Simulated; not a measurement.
AlRu: several calculations on one system

## 1. Relaxation

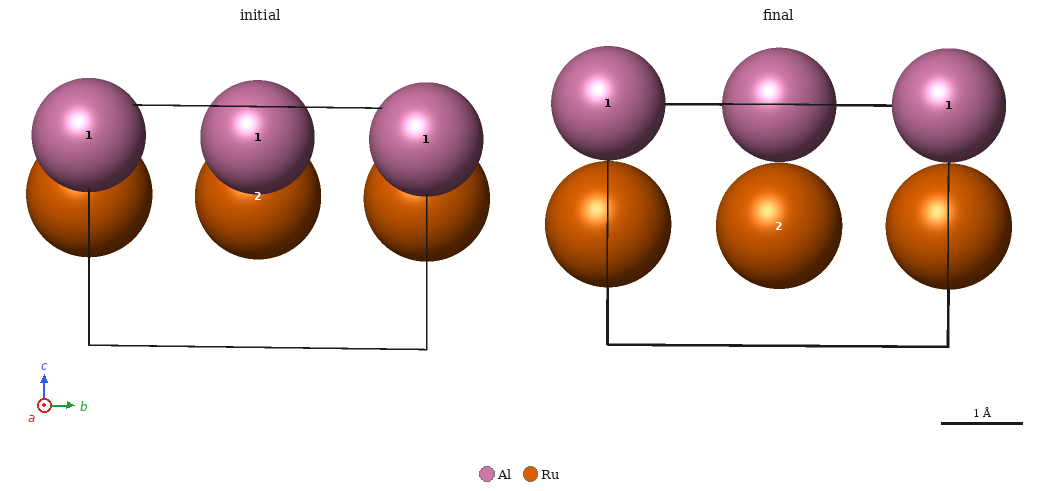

The structure of solid AlRu (set up in P1) before (left) and after (right) a relaxation, at one scale.

The picture is a spheres-only view of the larger cell on standard axes (2 times the calculation's cell), seen along the a axis.

Case: all atoms moved at random, sigma 0.4 Å for each component, cell strained at random, sigma 0.01; relaxed back.

Method: DFT PBE, scalar-relativistic, plane waves, PAW.

Input file:
```yaml
crystal:
  lattice:
    - [2.9878160756, 0.0228650776, -0.0077376987]
    - [0.0228650776, 3.0098627912, 0.0198863244]
    - [-0.0077376987, 0.0198863244, 3.002075062]
  atoms:
    - { symbol: Al, position: [0.0554233016, 0.057024773, -0.1274970239] }
    - { symbol: Ru, position: [0.4445766984, 0.442975227, 0.6274970239] }
basis:
  ecutwfc: 420
kpoints:
  mp_grid: { grid: [12, 12, 12] }
hamiltonian:
  xc: pbe
scf:
  occupations: { method: gaussian, width: 0.15 }
output:
  forces: true
  stress: true
  eigenvalues: true
relax:
  adjacent_minimum: "off"
  f_tol: 0.01
  max_steps: 80
  cell: { stress_tol: 0.1 }
```

Command:
```bash
dft run input.yaml --threads 1 --pin off --max-ram 2560MiB --backend cpu --events-out ev --progress --plain --runs-dir out
```

Describe what moved and what it gained.

Over 4 accepted moves (5 points after the start) the energy falls by 4.862 eV per cell of the calculation. The largest force component goes from 10 to 0.0011 eV/Å. The pressure goes from 69.19 to 0.00 GPa. At 1 point the geometry stayed and the basis and grid were re-selected for the new cell (energy shift of 0.1 meV per cell of the calculation at most each time). The largest moves relative to the cell, 0.45 Å, are those of Al1 and Ru2. Al1 goes along [1 0 2]. By element the largest moves are Al 0.45 Å, Ru 0.45 Å. Cell: a 4.273 → 4.248 Å (−0.6 %), b 4.209 → 4.247 Å (+0.9 %), c 3.002 → 3.004 Å (+0.1 %), α 90.7° → 90.0°, β 90.3° → 90.0°, γ 89.6° → 90.0°. Volume +0.4 %. Some distances before and after: Al1–Ru2 3.452 → 2.601 Å, Al1–Ru2 (another image) 1.808 → 2.601 Å, Al1–Ru2 (another image) 3.141 → 2.601 Å, Al1–Ru2 (another image) 3.115 → 2.601 Å. New near contacts form, among them: Al1–Ru2 (3.14 → 2.60 Å), Al1–Ru2 (3.45 → 2.60 Å). Among the angles between lasting bonds that change: Al1–Ru2–Al1 142.0° → 180.0°, Ru2–Al1–Ru2 142.0° → 180.0°, Ru2–Al1–Ru2 140.3° → 109.5°. Within 0.06 Å the space group is Cm at the start and Pm-3m at the end; at a tighter tolerance it can be lower.

## 2. Relaxation

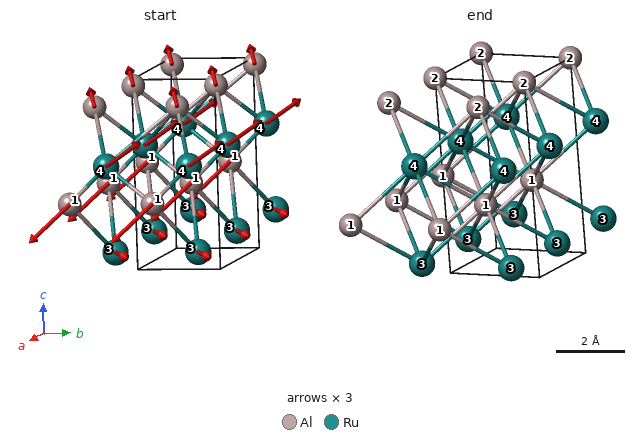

The structure of crystalline AlRu (set up in P1) before (left) and after (right) a relaxation, at one scale. The red arrows give the displacements (the part carried along by the change of the cell is left out), magnified 3 times.

A ball-and-stick model of the cell of the calculation, repeated 3 × 2 × 1 with one cell outlined, seen slightly off an axis.

Case: all atoms moved at random, sigma 0.4 Å for each component, cell strained at random, sigma 0.06; relaxed back.

Computed with DFT PBE, scalar-relativistic, plane waves, PAW.

The input:
```yaml
crystal:
  lattice:
    - [2.9659164037, 0.2369426047, 0.1089891202]
    - [0.2369426047, 2.9252701053, 0.2093573091]
    - [0.2179782404, 0.4187146182, 5.9281126397]
  atoms:
    - { symbol: Al, position: [-0.1480684838, 0.0861664416, 0.5501701131] }
    - { symbol: Al, position: [0.0562688762, 0.0442387481, -0.0268734716] }
    - { symbol: Ru, position: [0.42140464, 0.4159336497, 0.2483715014] }
    - { symbol: Ru, position: [0.6703949676, 0.4536611606, 0.728331857] }
basis:
  ecutwfc: 420
kpoints:
  mp_grid: { grid: [12, 12, 6] }
hamiltonian:
  xc: pbe
scf:
  occupations: { method: gaussian, width: 0.15 }
output:
  forces: true
  stress: true
  eigenvalues: true
relax:
  adjacent_minimum: "off"
  f_tol: 0.01
  max_steps: 80
  cell: { stress_tol: 0.1 }
```

Run as
```bash
dft run input.yaml --threads 1 --pin off --max-ram 2560MiB --backend cpu --events-out ev --progress --plain --runs-dir out
```

Q: What changed between the two?

A: Over 7 accepted moves (9 points after the start) the energy falls by 2875 meV per atom. The largest force component goes from 23 to 0.00021 eV/Å. Pressure: 83.53 GPa at the start and 0.01 GPa at the end. The SCF was repeated twice at an unchanged geometry on a basis and grid sized afresh for the cell, which shifted the energy by 2.4 meV per atom at most. Al1 moves most relative to the cell: 0.60 Å along [3 −2 −1]. By element the largest moves are Al 0.60 Å, Ru 0.55 Å. The volume changes by +6.7 %, with a 2.977 → 3.004 Å (+0.9 %), b 2.942 → 3.003 Å (+2.1 %), c 5.947 → 6.007 Å (+1.0 %), α 81.7° → 90.0°, β 85.5° → 90.0°, γ 80.7° → 90.0°. Near-neighbour distances that change, for instance: Al1–Ru4 1.623 → 2.601 Å, Al1–Ru3 3.309 → 2.601 Å, Al2–Ru4 2.049 → 2.601 Å, Al1–Ru4 (another image) 3.134 → 2.601 Å. New near contacts form, among them: Al1–Ru3 (3.31 → 2.60 Å), Al1–Ru4 (3.13 → 2.60 Å). Among the angles between lasting bonds that change: Ru3–Al1–Ru4 143.0° → 180.0°, Al1–Ru4–Al2 147.2° → 180.0°, Ru4–Al1–Ru4 102.3° → 70.5°. The space group (tolerance 0.01 Å) goes from P1 (No. 1) to Pm-3m (No. 221). The run took 16 min on 1 thread of Intel(R) Xeon(R) Processor @ 2.50GHz (Skylake/Cascade Lake) (shared host), peak memory 0.79 GiB.

## 3. Scan

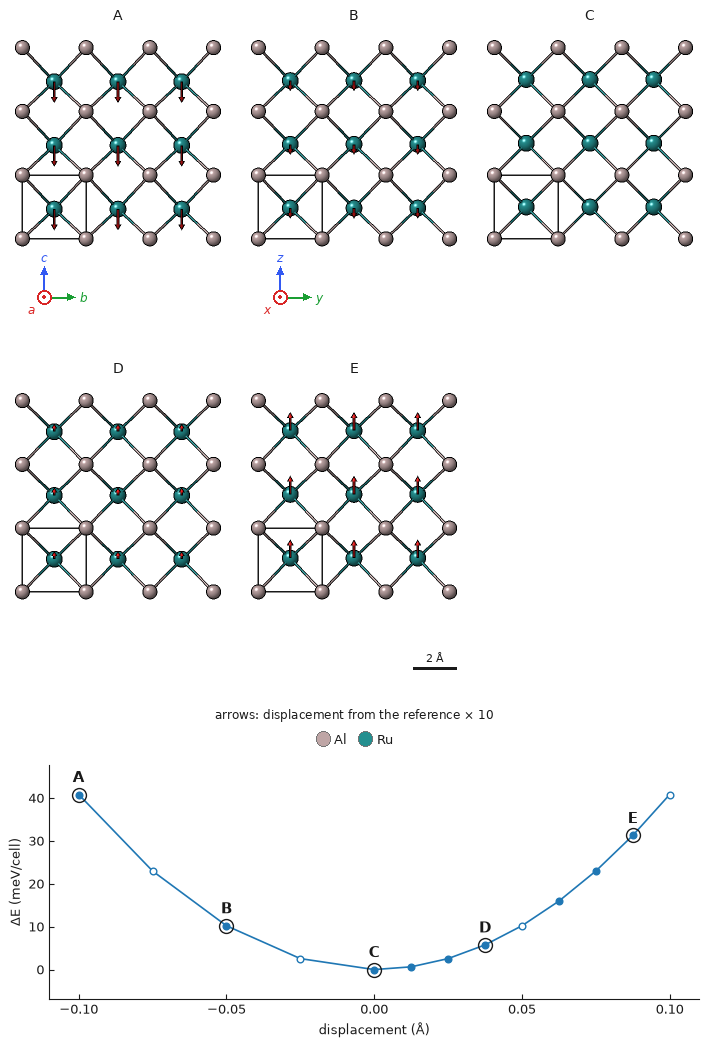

A crystal of AlRu (Pm-3m): the whole Ru sublattice is shifted rigidly, along Cartesian [0 0 1], all else fixed. The lettered frames are marked on the plot. Hollow markers are points alike by symmetry, not computed again. A ball-and-stick model of the cell of the calculation, repeated 2 × 3 × 3 with one cell outlined, seen along the a axis. Red arrows: displacements from the reference.

Computed with DFT r2SCAN, scalar-relativistic, plane waves, PAW. Settings: plane-wave cutoff 500 eV; k-point mesh 20 × 20 × 20; occupations gaussian; smearing width 0.15 eV; no spin polarisation. Energies (free energies at the smearing named) are counted from the relaxed crystal.

> What does the scan show?

Of the computed points the lowest is at the displacement 0.00 Å, 0.0 meV/cell. At the ends of the scan the energy is 40.8 meV/cell (−0.10 Å) and 40.8 meV/cell (0.10 Å). A fit over the points gives a curvature at zero of about 8.2 eV/Å² per cell. The well is symmetric. At the highest point the shortest interatomic distance is 2.53 Å, against 2.58 Å in the reference. The distortion takes the space group from Pm-3m to P4mm.

The computed points:

```
displacement (Å)  ΔE (meV/cell)
         −0.1000           40.8
         −0.0750           23.0
         −0.0500           10.2
         −0.0250            2.6
          0.0000            0.0
          0.0125            0.6
          0.0250            2.6
          0.0375            5.7
          0.0500           10.2
          0.0625           16.0
          0.0750           23.0
          0.0875           31.3
          0.1000           40.8
```

Points that are alike by symmetry were computed once.
